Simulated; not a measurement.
## Electronic structure of CaH2F4 in real space

Input file:

```
crystal:
  lattice:
    - [0.0, 5.0510721816, 5.2584864862]
    - [2.7712156026, 0.0, 5.2584864862]
    - [2.7712156026, 5.0510721816, 0.0]
  atoms:
    - { symbol: Ca, position: [0.5, 0.5, 0.5] }
    - { symbol: Ca, position: [0.75, 0.75, 0.75] }
    - { symbol: H, position: [0.3697838775, 0.3697838775, 0.1302161225] }
    - { symbol: H, position: [0.1302161225, 0.1302161225, 0.3697838775] }
    - { symbol: H, position: [0.8802161225, 0.8802161225, 0.1197838775] }
    - { symbol: H, position: [0.1197838775, 0.1197838775, 0.8802161225] }
    - { symbol: F, position: [0.2768994083, 0.4595285907, 0.3623252926] }
    - { symbol: F, position: [0.9012467084, 0.3623252926, 0.4595285907] }
    - { symbol: F, position: [0.3623252926, 0.9012467084, 0.2768994083] }
    - { symbol: F, position: [0.4595285907, 0.2768994083, 0.9012467084] }
    - { symbol: F, position: [0.9731005917, 0.7904714093, 0.8876747074] }
    - { symbol: F, position: [0.3487532916, 0.8876747074, 0.7904714093] }
    - { symbol: F, position: [0.8876747074, 0.3487532916, 0.9731005917] }
    - { symbol: F, position: [0.7904714093, 0.9731005917, 0.3487532916] }
kpoints:
  mp_grid: { grid: [4, 4, 4] }
  band_path:
    path:
      - [0.0, 0.0, 0.0]
      - [0.5, 0.0, 0.5]
      - [1.0, 0.5, 0.5]
      - [0.5, 0.5, 0.0]
      - [0.0, 0.3946831209, 0.3946831209]
      - [1.0, 0.6053168791, 0.6053168791]
      - [0.5, 0.2441807, 0.7441807]
      - [0.5, 0.7558193, 0.2558193]
      - [0.5, 0.5, 0.5]
    npoints: 1
hamiltonian:
  xc: pbe0
scf:
  occupations: { method: fixed }
  n_extra_bands: 7
output:
  forces: true
  stress: true
  eigenvalues: true
  write_density: true
  write_potential: true
  elf: true
  volumetric_format: npy
```

Below, planes, directions and counts refer to the conventional cell (a = 5.54 Å, b = 10.10 Å, c = 10.52 Å, α = 90.00°, β = 90.00°, γ = 90.00°).

Space group Fddd; a cell that goes back to a database of computed crystals (as listed there, or changed since), not necessarily the ambient phase; started from the database structure prototype, which need not be the ambient phase.

Level of theory: DFT, PBE0, plane waves, PAW.

Core electrons are frozen (PAW), and the valence fields are smoothed inside the atomic spheres.

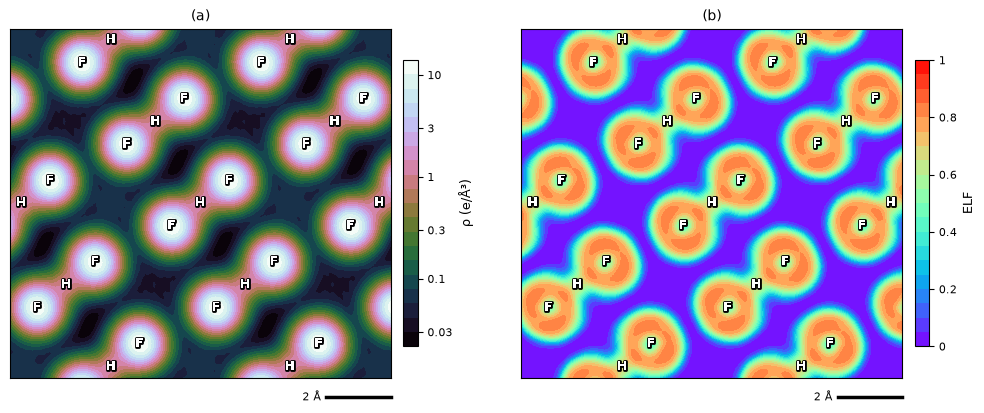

Figure 1. (a) valence pseudo-density; (b) electron localisation function on the (001) plane of the conventional cell.

### Read the bonding off the picture.

The plane passes through H and F nuclei.
F–H (1.14 Å): ρ at the midpoint is about 2.9 e/Å³; the ELF peaks at about 0.80 between the atoms.
Between the atoms the lowest density in this plane is 0.02 e/Å³.

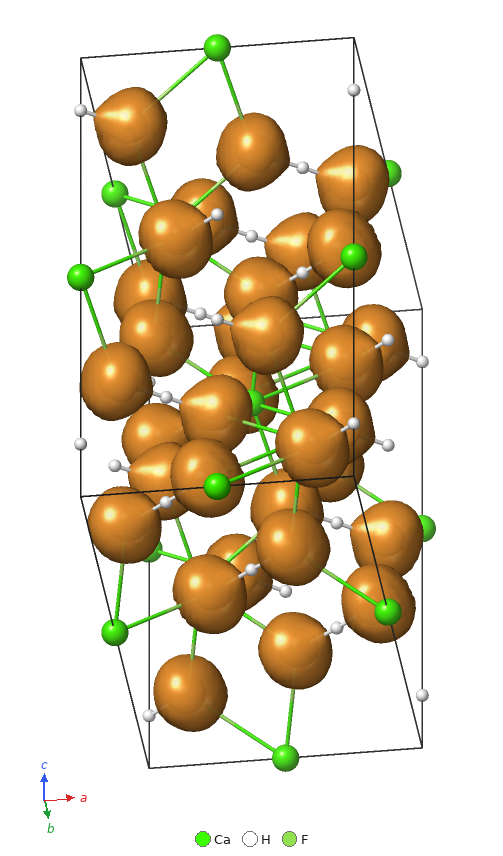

Figure 2. Isosurface of the ELF at 0.75 (orange), seen at an oblique angle. Core shells and regions of very low density are left out. Sticks mark near contacts.

### Where are the electrons localised?

The ELF exceeds this value in 32 regions on F in which the atom's valence shell and bonds are merged, counted in one cell of 56 atoms. Regions shared between cells count once. Profiles from the grid: Ca–F (2.34 Å): the ELF peaks at about 0.85 in the valence shell of F, 0.6 Å from its nucleus, and drops to about 0 between the two atoms: a largely ionic contact.

### Does the calculation give a band gap?

It is gapped, with a Kohn–Sham gap of 10.9 eV on the k-point mesh, an upper bound to the gap of this method.

Cost: the PBE0 single point behind this (14 atoms in its input) took 55 s of wall time on one NVIDIA H100 GPU, with 2 threads of AMD EPYC 7R13 (Zen 3). The host was shared, so the time is rough. The program was a development build.
